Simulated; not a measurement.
**A point defect in InP: densities and their changes**

Supercell: a = 12.43 Å, b = 12.43 Å, c = 12.43 Å, α = 60.00°, β = 60.00°, γ = 60.00°.

All numbers below come from an electronic-structure code, DFT PBE, scalar-relativistic, plane waves, PAW.

Core electrons are frozen (PAW), so the maps are meaningful between the atoms, not at the nuclei.

Part 1: The defect

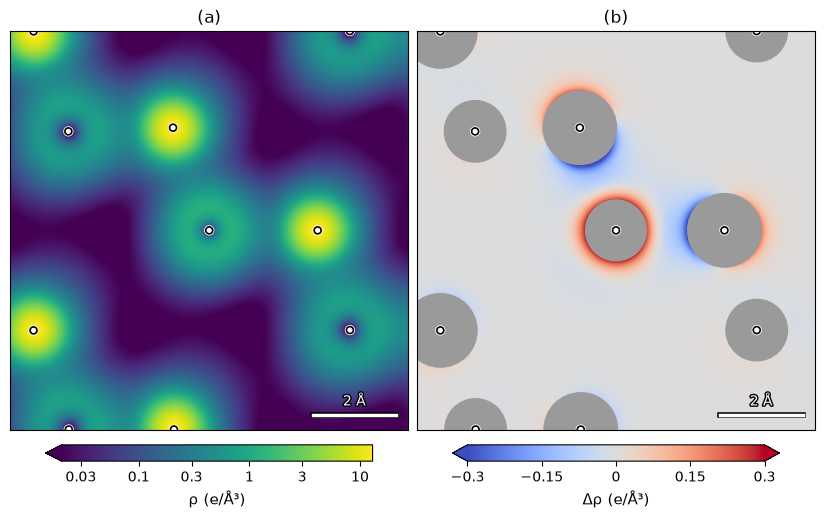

A point defect in InP, in a 54-site supercell (relaxed): (a) valence pseudo-density and (b) its difference from the perfect crystal, on a plane through the defect site (centre) and two of its neighbours; periodic copies of the defect may show near the edges. Circles mark nuclei; grey discs cover the cores in (b).

Host space group F-43m; k mesh 1×1×1 (Γ alone, too coarse to place levels well against the band edges), Gaussian smearing of 0.05 eV; spin-polarised. The defect started at one place with small seeded moments; other sites and spin states weren't tried.

Q: Which defect is it: S on a phosphorus site, interstitial H or a phosphorus vacancy?

A: S on a phosphorus site: the site holds an atom whose density differs from that of its host twins. Counted by group (filled d shells left out), the cell holds 1 valence electron more than the perfect one, and no moment. The electron count is odd, yet no moment remains: both spins share partly filled bands (by smearing, or filled at some k-points only), which isn't shown to be the ground state.

Part 2: States near the Fermi level

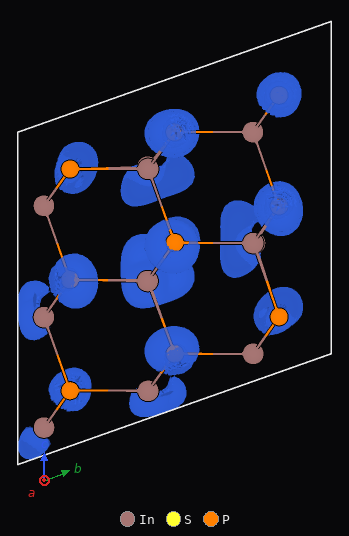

*S on a phosphorus site in InP (54-site supercell, relaxed). Density of the Kohn–Sham states between −0.03 and +0.03 eV from the Fermi level, scaled to one electron: blue surface at 0.003 1/Å³, in the supercell (defect at the centre) seen along the a axis.*

Q: Is this a localised defect state, and where does it sit?

A: The summed density of these states is spread over much of the cell: about 20 % lies on the five atoms within 2.7 Å of the site, out of 54.
Shares are sums over atomic cells sized by the Bader volumes.
Projected on a minimal set of atomic orbitals, a measure other than the cells, its character is In 5s (55 %) and P 3s (35 %).
The window holds 2 spin-orbitals, partly filled.
The perfect supercell's gap on this k mesh is 0.7 eV (semilocal functionals narrow gaps, and a coarse mesh can miss the band edges).
The defect cell has no gap at its Fermi level, and these states belong to a host band.

Part 3: Another window

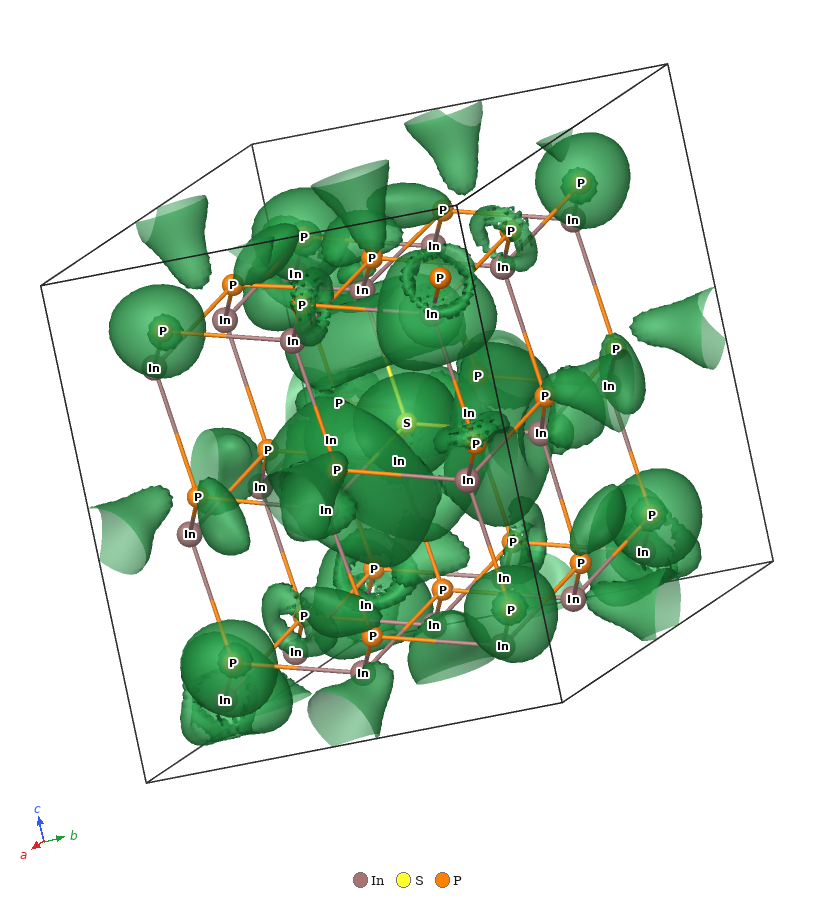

S on a phosphorus site in InP (54-site supercell, relaxed). Density of the Kohn–Sham states between +0.68 and +0.74 eV from the Fermi level, scaled to one electron: green surface at 0.002 1/Å³, in the supercell (defect at the centre) seen slightly off an axis.

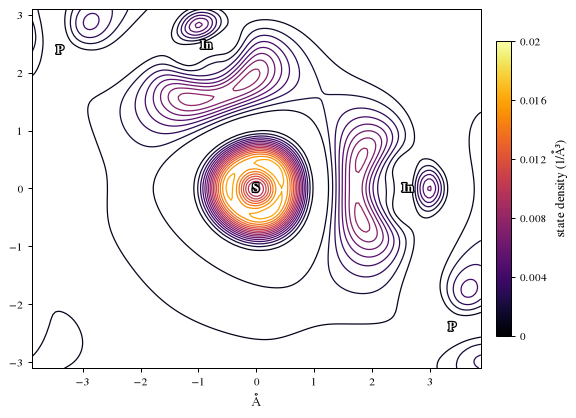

Also shown: a map on a plane through the defect site (centre) and two of its neighbours; periodic copies of the defect may show near the edges.

Q: Is this a localised defect state, and where does it sit?

A: The summed density of these states is spread over much of the cell: about 25 % lies on the five atoms within 2.7 Å of the site, out of 54.
Shares are sums over atomic cells sized by the Bader volumes.
Projected on a minimal set of atomic orbitals, a measure other than the cells, its character is In 5s (35 %), In 5p (35 %) and P 3s (15 %).
The window holds 2 spin-orbitals, empty.
The perfect supercell's gap on this k mesh is 0.7 eV (semilocal functionals narrow gaps, and a coarse mesh can miss the band edges).

Part 4: Changing the charge

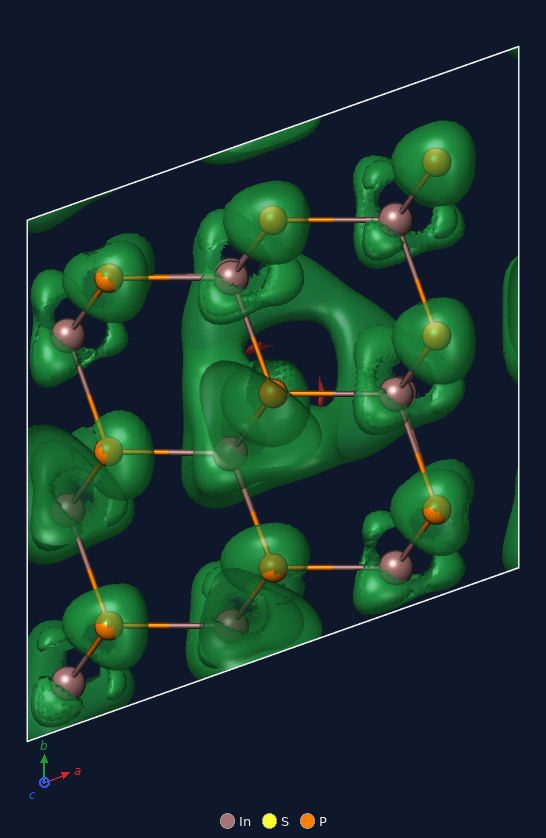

*S on a phosphorus site in InP (54-site supercell, charge +1 at the neutral defect's positions). Change of density from the neutral defect, for each electron removed, positive where density is lost: green surfaces at +0.0015 and red ones at −0.0015 1/Å³, in the supercell (defect at the centre) seen along the c axis (the regions close to the nuclei are left out). Cores are masked to 0.9 Å (In), 0.7 Å (S) and 0.8 Å (P).*

Host space group F-43m; k mesh 1×1×1 (Γ alone, too coarse to place levels well against the band edges), Gaussian smearing of 0.05 eV; spin-polarised; the charge is compensated by a uniform background, with no correction for the cell's size. The defect started at one place with small seeded moments; other sites and spin states weren't tried.

Q: Where does the charge come from or go?

A: The map is the change of the whole density, so it holds the host's screening as well as the carrier: under 10 % of it stands above the even share that like atoms far from the site hold, and about 15 % lies on the five atoms within 2.7 Å of the site, out of 54.
- Shares are sums over atomic cells sized by the Bader volumes.
- Neither charge state keeps a moment in this calculation; in the one with an odd electron count both spins share partly filled bands, which isn't shown to be the ground state.
- The neutral cell has no gap at its Fermi level: its highest electrons sit in a partly filled band, so moments needn't be whole; PBE's narrow gaps, its spreading of carriers and the small cell can add to this.

Run times: 80 s (neutral defect), 2.7 s (perfect supercell), 11 s (state densities) and 79 s (charged defect), on 8 threads of Intel(R) Xeon(R) 6975P-C (Granite Rapids), on a shared host.
